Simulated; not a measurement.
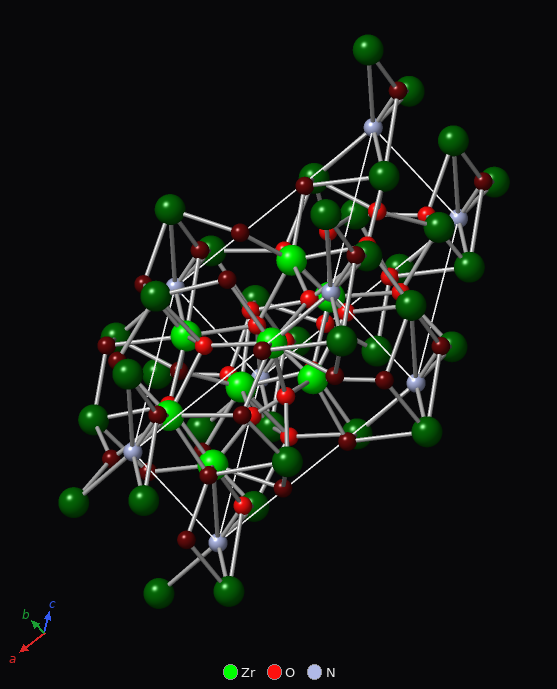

The crystal in a ball-and-stick representation, seen from a general direction. Lines trace the edges of the simulation cell. Bonded neighbours in the next cells are drawn too, in fainter colours. Cell: a = 7.231 Å, b = 7.231 Å, c = 7.371 Å, α = 119.18°, β = 119.18°, γ = 90.33°.

- The structure is one of Zr$_{8}$NO$_{16}$.
- Its symmetry is the lowest possible, P1.
- In the cell are 8 Zr, 1 N, 16 O, which makes 1 formula unit.

The model was built from a structure listed in the Materials Project, repeated into a supercell with a point defect put in. The atoms were relaxed in a fixed cell with the program, DFT PBE, scalar-relativistic, plane waves, PAW.

The PBE relaxation behind this (25 atoms in its input) took 50 s (wall time) on 4 threads of Arm Neoverse V2, with a peak memory of 0.93 GiB. The host was shared, so the time is rough. The program was a development build.
